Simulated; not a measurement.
# Single-point calculation, with input and output: Al₂O₃

- system: Al₂O₃ (10 atoms in the cell)
- method: DFT r2SCAN, scalar-relativistic, plane waves, PAW, no spin polarisation

The structure derives from a Materials Project entry. It belongs to a series of runs on one base structure; here: mode 9 (214.4 1/cm) frozen in, largest displacement -0.100 A. Figures and captions count atoms from 1; the log counts them from 0 in places.

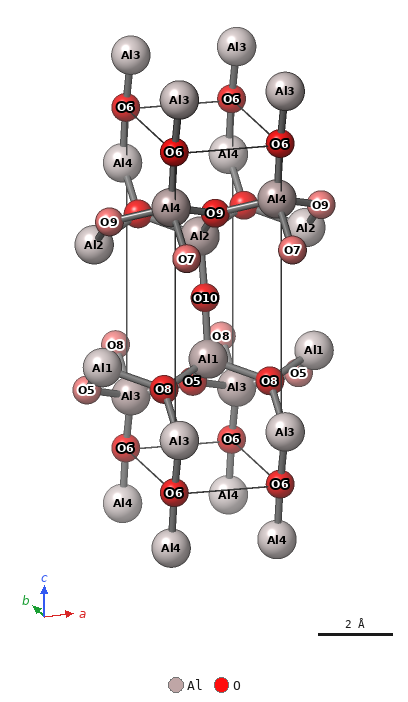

Fig. 1: The structure as given in the input (ball-and-stick view of the cell of the calculation, set on other vectors, seen slightly off an axis; neighbours outside the cell are drawn fainter; atoms are numbered from 1 in the order of the input). An atom can appear more than once, as a periodic image.

**Key numbers**

```json
{"quantity": "outcome", "value": "converged"}
{"quantity": "space group (tolerance 0.01 Å)", "value": "Pmn2₁ (31)"}
{"quantity": "electrons treated", "value": "48"}
{"quantity": "free energy", "value": "−5589.2646 eV"}
{"quantity": "Fermi energy", "value": "4.923 eV"}
{"quantity": "gap on the k-point mesh", "value": "4.09 eV"}
{"quantity": "pressure", "value": "−0.14 GPa"}
{"quantity": "largest force (length of the vector)", "value": "0.275 eV/Å"}
{"quantity": "hardware", "value": "2 threads of Intel Xeon @ 2.50GHz (Skylake/Cascade Lake), 32 GiB of memory available, shared host"}
{"quantity": "wall time", "value": "33 s (CPU time 65 s)"}
{"quantity": "peak memory", "value": "0.76 GiB"}
```

**Input file**
```yaml
crystal:
  lattice:
    - [4.6289547859, 0.0, 0.0]
    - [0.0, 9.6087998337, 0.0]
    - [0.0, 0.0, 2.9954281795]
  atoms:
    - { symbol: Al, position: [0.4125503615, 0.3303355301, 0.5] }
    - { symbol: Al, position: [0.5826349499, 0.6687357749, 0.5] }
    - { symbol: Al, position: [0.9173650501, 0.1687357749, 0.0] }
    - { symbol: Al, position: [0.0874496385, 0.8303355301, 0.0] }
    - { symbol: O, position: [0.732792625, 0.2224956983, 0.5] }
    - { symbol: O, position: [0.021285935, 0.0017769016, 0.0] }
    - { symbol: O, position: [0.767207375, 0.7224956983, 0.0] }
    - { symbol: O, position: [0.232500361, 0.2772935993, 0.0] }
    - { symbol: O, position: [0.267499639, 0.7772935993, 0.5] }
    - { symbol: O, position: [0.478714065, 0.5017769016, 0.5] }
basis:
  ecutwfc: 500
kpoints:
  mp_grid: { grid: [6, 4, 8] }
hamiltonian:
  xc: r2scan
scf:
  occupations: { method: gaussian, width: 0.05 }
output:
  forces: true
  stress: true
  eigenvalues: true
  write_density: true
  write_potential: true
  elf: true
  volumetric_format: npy
```

Run as:
```bash
dft run input.yaml --threads 2 --pin off --max-ram 5120MiB --backend cpu --events-out ev --progress --plain --runs-dir out
```

**The program's output**
```
Engine: dft, x86_64-unknown-linux-gnu
Pseudopotentials: kind: paw
Pseudopotential: Al, paw, valence charge 3, recommended cutoff 500 eV (meta_gga), Al.paw
Pseudopotential: O, paw, valence charge 6, recommended cutoff 500 eV (meta_gga), O.paw
Functional definition: r2SCAN
  parameter k0 = 0.174
  parameter k1 = 0.065
  parameter a1 = 4.9479
  exchange = r2scan_x(k0 = k0, k1 = k1, a1 = a1)
  correlation = r2scan_c
Crystal: 10 atoms, lattice volume = 133.233 Å³
Basis set: ecut = 500 eV, 3421 PW (Γ), exchange–correlation on 144×288×96 points (64 copies of the dense FFT grid, shifted against one another)
Bands: 34, of which v1, the nominal top of the filled ones, is band 24 counted from 1 (23 counted from 0)
Symmetry: 4 space group operations
Space group: Pmn21 (ITA 31), of the structure as read, at distance tolerance 5.1e-5 Å
k-points: 60 of 192 (time reversal used)
Non-local potential: Al, projectors of the file, l = 0: 2, l = 1: 2, l = 2: 1
Non-local potential: O, projectors of the file, l = 0: 2, l = 1: 2, l = 2: 1
PAW form: soft (Blöchl's): semilocal exchange-correlation on the pseudo side does not see the compensation charge
PAW frozen core: Al, regenerated for the run's functional (the file was generated under x = pbe(κ = 0.804, μ = 0.2195149727645171), c = pbe(β = 0.06672455060314922))
PAW frozen core: O, regenerated for the run's functional (the file was generated under x = pbe(κ = 0.804, μ = 0.2195149727645171), c = pbe(β = 0.06672455060314922))
PAW one-centre angular grid: Al, 302 points (default); XC on 160 Gauss nodes
PAW one-centre angular grid: O, 302 points (default); XC on 160 Gauss nodes
Initial density: superposition of atomic densities (neutral atoms: chi_scale 0, normalization atom), corrected by the library's trained network
Initial wavefunctions: pseudopotential atomic-orbital guess
Functional: x = r2scan, c = r2scan; τ floored in thin density (d = 2e-4 eV/Å³)
SCF iter   1: F=—  HF=-5588.972187 eV  |F-HF|=—  |Δ(HF+E_count)|=         —  Δρ=6.28e-3  dr2=5.56e-2  dr2_τ=6.22e-1  ethr=1.77e-3  ⟨swp⟩=6.7  Hψ=10486  notcnv=0  defer=22
preconditioner: auto → Resta (q_TF=auto, 2.301 Å⁻¹)  ε∞=2.8  [insulator: Δε(μ)=4.228 eV  Ē_g=16.582 eV  σ=0.050 eV  W_gap=1.00  n_scr=22 (ndim 8)  ℏωp=22.3 eV  f_vac=0.142  D(μ)=0.00/eV (n_scr^D=0)  ε∞_Penn≈2.8]
SCF iter   2: F=—  HF=-5589.266537 eV  |F-HF|=—  |Δ(HF+E_count)|=   2.94e-1  Δρ=4.00e-3  dr2=1.31e-2  dr2_τ=1.64e-3  ethr=1.16e-4  ⟨swp⟩=3.0  Hψ=4764  notcnv=0  defer=186
SCF iter   3: F=—  HF=-5589.264816 eV  |F-HF|=—  |Δ(HF+E_count)|=   1.72e-3  Δρ=1.03e-3  dr2=1.55e-3  dr2_τ=2.10e-4  ethr=2.72e-5  ⟨swp⟩=2.9  Hψ=3275  notcnv=0  defer=186
SCF iter   4: F=—  HF=-5589.264592 eV  |F-HF|=—  |Δ(HF+E_count)|=   2.24e-4  Δρ=4.21e-4  dr2=1.84e-4  dr2_τ=3.28e-5  ethr=3.22e-6  ⟨swp⟩=2.0  Hψ=3054  notcnv=0  defer=186
SCF iter   5: F=—  HF=-5589.264572 eV  |F-HF|=—  |Δ(HF+E_count)|=   2.00e-5  Δρ=1.12e-4  dr2=2.40e-5  dr2_τ=1.58e-6  ethr=3.83e-7  ⟨swp⟩=2.0  Hψ=3050  notcnv=0  defer=186
SCF iter   6: F=—  HF=-5589.264579 eV  |F-HF|=—  |Δ(HF+E_count)|=   7.68e-6  Δρ=3.55e-5  dr2=2.31e-6  dr2_τ=9.53e-8  ethr=5.00e-8  ⟨swp⟩=2.2  Hψ=2999  notcnv=0  defer=186
SCF iter   7: F=—  HF=-5589.264580 eV  |F-HF|=—  |Δ(HF+E_count)|=   9.07e-7  Δρ=1.53e-5  dr2=3.44e-7  dr2_τ=1.15e-8  ethr=4.81e-9  ⟨swp⟩=2.1  Hψ=3287  notcnv=0  defer=186
SCF iter   8: F=-5589.264580 eV  HF=-5589.264580 eV  |F-HF|=8.35e-9  |Δ(HF+E_count)|=   2.65e-8  Δρ=4.14e-6  dr2=2.33e-8  dr2_τ=1.08e-9  ethr=2.08e-10  ⟨swp⟩=15.0  Hψ=14168  notcnv=0
SCF 1 converged in 8 iterations: F = -5589.264580 eV  dr2 = 2.33e-8
  greatest PAW one-centre occupation: 0.867 electrons in one spin orbital (limit 2), on the O atom at site 9 (counted from 0), in its partial waves of l = 0
```

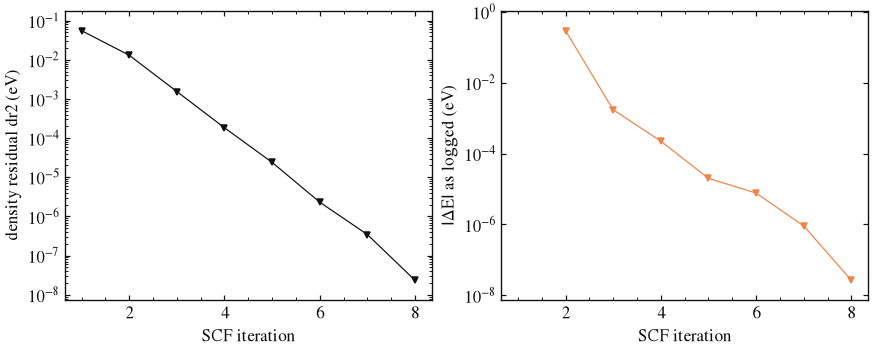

Fig. 2: Convergence of the self-consistent field: density residual dr2 and size of the energy change against the SCF iteration. The residual falls at every step.

```
SCF converged after 8 iterations
Free energy (F): -5589.264580 eV
Harris-Foulkes:  -5589.264580 eV  (|F-HF|=8.35e-9)
Internal energy: -5589.264580 eV  (E = F + TS)
E sigma→0 (E₀):  -5589.264580 eV
Fermi energy:    4.922666 eV
--- Per-component energies (eV) ---
  E_band       = -211.835543
  E_kinetic    = 1178.566621
  E_local      = -3011.685880  (includes V_loc(G=0)·N_el)
  E_nonlocal   = 322.540138
  E_hartree    = 1131.786902
  E_xc         = -594.609985
  E_vxc        = -771.111309  (∫ρ·V_xc dr)
  E_paw        = -2858.203140  (= ΣΔE_a)
  E_vpaw       = -242.308803  (= ΣTr[D̂ρ^β])
  E_aug_tail   = 0.006337  (compensation charges beyond the density's cutoff)
  E_vtau       = 48.577024  (kinetic-family band-sum trace: ∫τ·v_τ [+ j·A + Jᵃ·Aᵃ] dr)
  E_ewald      = -1757.233495
  E_core_change = -0.432078  (= ΣΔE_core)
  E_smearing   = -0.000000  (= −TS)
  E_closure    = -0.000000  (closes the sum)
  Σ components = -5589.264580   (vs F -5589.264580, Δ=0.00e0)
--- Forces (eV/Å), atoms counted from 1 ---
  atom   1  Al     0.05977442     0.06825849    -0.00000000
  atom   2  Al     0.03705831    -0.02730123     0.00000000
  atom   3  Al    -0.03705831    -0.02730123    -0.00000000
  atom   4  Al    -0.05977442     0.06825849     0.00000000
  atom   5  O      0.00111822    -0.00159944     0.00000000
  atom   6  O     -0.27144023    -0.04703394     0.00000000
  atom   7  O     -0.00111822    -0.00159944    -0.00000000
  atom   8  O      0.00448709     0.00766780     0.00000000
  atom   9  O     -0.00448709     0.00766780    -0.00000000
  atom  10  O      0.27144023    -0.04703394    -0.00000000
  max |Σ_I F_I| component: 1.66e-5 eV/Å
--- Stress (GPa, compression-positive) ---
       -0.138804      -0.000000       0.000000
       -0.000000      -0.315747       0.000000
        0.000000       0.000000       0.048292
  P = ⅓ Tr σ = -0.1354 GPa (-1.354 kbar)
--- Band table (eV; the first three rows and the last of 60) ---
  k-point 0: bands = ["-17.3364", "-17.2622", "-16.1325", "-16.1169", "-14.6603", "-14.5328", "-4.2573", "-3.6339", "-1.7566", "-1.6913", "-1.2999", "-1.2729", "-1.0871", "-1.0454", "-0.9672", "-0.2954", "-0.2894", "0.4313", "0.7809", "1.0647", "1.5301", "2.2785", "2.8158", "2.8764", "6.9689", "8.8457", "9.7624", "10.1066", "10.6600", "11.4697", "13.0174", "13.9393", "14.2109", "14.6749"]
  k-point 1: bands = ["-17.2421", "-17.1722", "-16.1128", "-16.1014", "-14.6225", "-14.5000", "-4.1124", "-3.5111", "-1.8571", "-1.6799", "-1.6455", "-1.4216", "-1.2393", "-1.1647", "-0.8821", "-0.7061", "-0.4758", "0.4313", "0.7338", "1.0168", "1.6072", "2.2768", "2.4602", "2.5915", "7.5301", "9.2499", "9.9259", "10.6288", "11.0745", "11.6324", "13.5027", "13.8477", "14.0317", "14.9165"]
  k-point 2: bands = ["-16.9854", "-16.9285", "-16.0870", "-16.0839", "-14.5265", "-14.4229", "-3.7242", "-3.1714", "-2.4824", "-2.4042", "-2.1524", "-1.7691", "-1.3653", "-1.2779", "-1.1648", "-0.6964", "-0.6589", "0.3911", "0.6179", "0.8535", "1.7861", "1.8082", "1.9913", "2.2591", "8.7792", "9.9893", "10.2841", "11.5132", "11.7655", "11.8736", "13.7641", "13.9728", "14.5556", "15.0746"]
  k-point 59: bands = ["-16.3108", "-16.3108", "-16.2992", "-16.2992", "-14.3461", "-14.3461", "-4.0912", "-4.0912", "-3.8939", "-3.8939", "-1.4192", "-1.4192", "-1.3524", "-1.3524", "-0.8445", "-0.8445", "0.4681", "0.4681", "0.6756", "0.6756", "1.2506", "1.2506", "2.0168", "2.0168", "10.7718", "10.7718", "11.7810", "11.7810", "12.0660", "12.0660", "12.6506", "12.6506", "13.4858", "13.4858"]
```

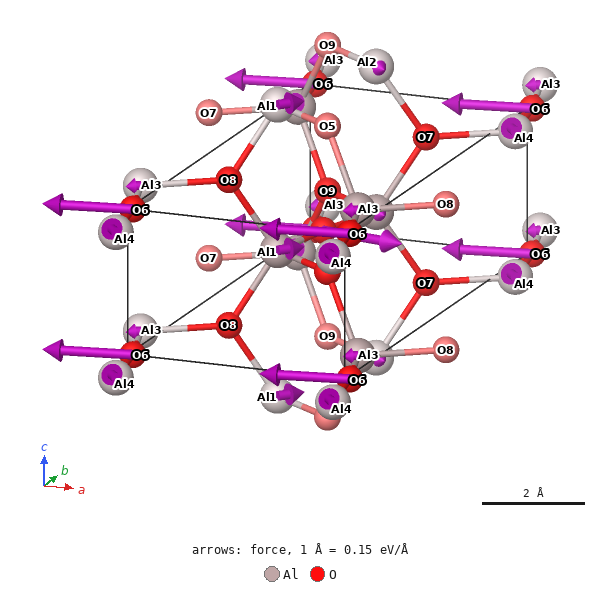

Fig. 3: Forces on the atoms as pink arrows (ball-and-stick view of the cell of the calculation, seen at an oblique angle; neighbours outside the cell are drawn fainter; atoms are numbered from 1 in the order of the input); the smallest are left out. The largest act on O6, O10 (0.28 eV/Å); Al1, Al4 (0.09 eV/Å). The geometry is not a stationary point of this energy.

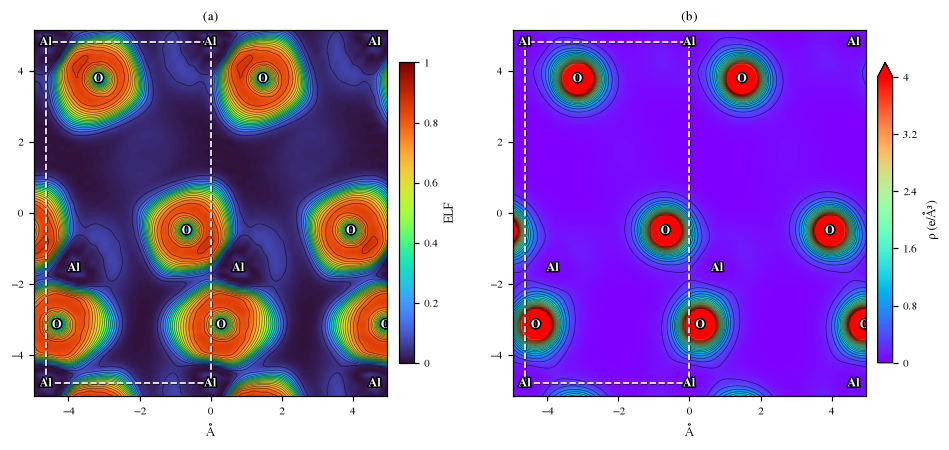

Fig. 4: (a) electron localisation function; (b) valence electron density on the (100) plane of the conventional cell. Atoms in the plane: Al and O. Al–O (1.68 Å): ρ at the midpoint is about 0.91 e/Å³; the ELF is about 0.80 at the midpoint. Al–O (1.81 Å): the density is about 0.7 e/Å³ at the midpoint; the ELF is about 0.85 at the midpoint. Away from the nuclei the density in this plane falls to 0.003 e/Å³ at its lowest. The fields are those of the smooth PAW valence density.

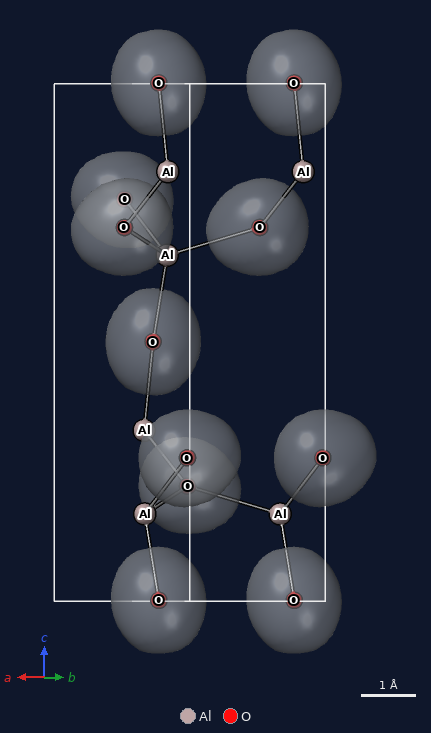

Fig. 5: Isosurface of the valence electron density at 0.5 e/Å³ (grey), seen along [110]. Sticks mark near contacts. The outline is the cell set on symmetry axes. At this value the density breaks into separate islands; it holds about 75 % of the electrons treated as valence. On the grid the lowest density along these lines, outside the cores, is 0.72 e/Å³ (Al–O, 1.67 Å) and 0.58 e/Å³ (Al–O, 1.79 Å).
